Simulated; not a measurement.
**CoMo2S4: density, localisation and related maps**

```
Co S Mo
1.0
    -7.32598    0.00000  -10.23569
     0.00000   -3.24889    0.00000
    -2.82637    0.00000    5.11785
Co S Mo
2 8 4
Direct
  0.50000 0.50000 0.00000
  0.00000 0.00000 0.00000
  0.63780 0.00000 0.97720
  0.13780 0.50000 0.97720
  0.86220 0.50000 0.02280
  0.36220 0.00000 0.02280
  0.89550 0.00000 0.55890
  0.39550 0.50000 0.55890
  0.60450 0.50000 0.44110
  0.10450 0.00000 0.44110
  0.74310 0.00000 0.69050
  0.24310 0.50000 0.69050
  0.75690 0.50000 0.30950
  0.25690 0.00000 0.30950
```

Space group C2/m; not relaxed (largest force 1.2 eV/Å); computed without spin polarisation; not the lowest SCF solution found, which lies 56 meV/atom lower.

These are results of DFT, PAW plane waves, r2SCAN, not measurements.

In a PAW calculation such maps are meaningful between the atoms, not at the nuclei.

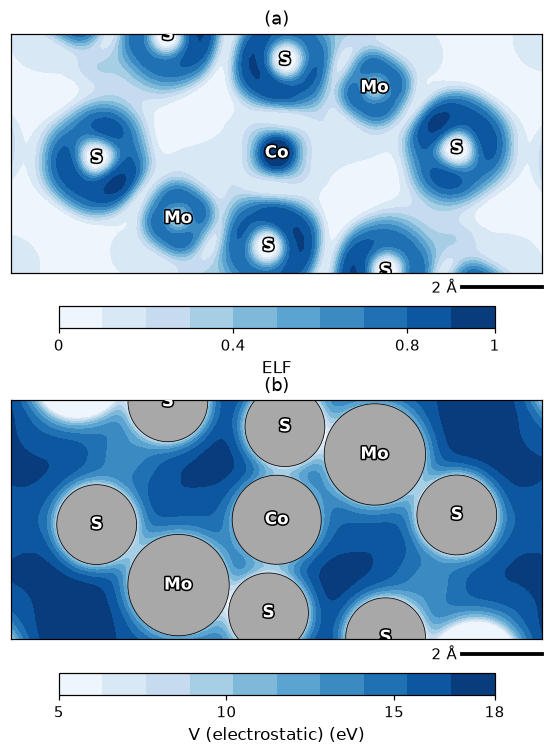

Figure 1. (a) ELF; (b) electrostatic potential energy of an electron on the (010) plane of the conventional cell. Grey discs cover the atomic cores in the potential map.

Read the bonding off the picture.

Answer. Atoms in the plane: Co, S and Mo.
Co–S (2.34 Å): the ELF peaks at about 0.85 in the valence shell of S, 0.8 Å from its nucleus, and is about 0.45 at the midpoint.
Mo–S (2.35 Å): the ELF peaks at about 0.80 in the valence shell of S, 0.8 Å from its nucleus, and is about 0.35 at the midpoint.
Mo–S (2.55 Å): the ELF peaks at about 0.90 in the valence shell of S, 0.8 Å from its nucleus, and is about 0.40 at the midpoint.
The features right at Co and Mo lie inside the PAW spheres, where the map follows smoothed inner orbitals and isn't to be read closely.
Outside the cores the potential energy rises away from the atoms and is highest about 2.2 Å from the nearest atoms; its zero is arbitrary.

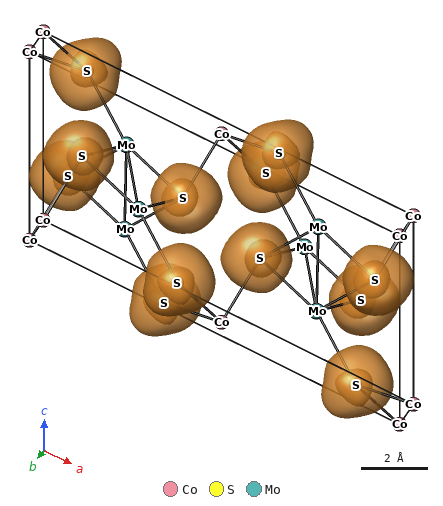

Figure 2. Isosurface of the electron localisation function at 0.7 (orange), seen at an oblique angle. Core shells are left out. Sticks mark near contacts.

What do the ELF domains correspond to?

Answer. The ELF exceeds this value in eight regions wrapped around S (the valence shell of each), counted in one cell of 14 atoms. Any copies at cell faces, edges or corners count once.

Metal or insulator at this level of theory?

Answer. It has no gap at the Fermi level in this calculation; for some compounds with open d or f shells that is a failure of the functional, or of the magnetic order tried, and not a property.

Which way does charge flow, and how much by Bader's partition?

Answer. Electrons move from Co and Mo towards S. Bader charges: Co +0.71, S −0.85 to −0.76 and Mo +1.25 e.

Run time: the run behind this (7 atoms in its input) needed 66 s (wall time) on one thread (processor not recorded). The program was a development build.
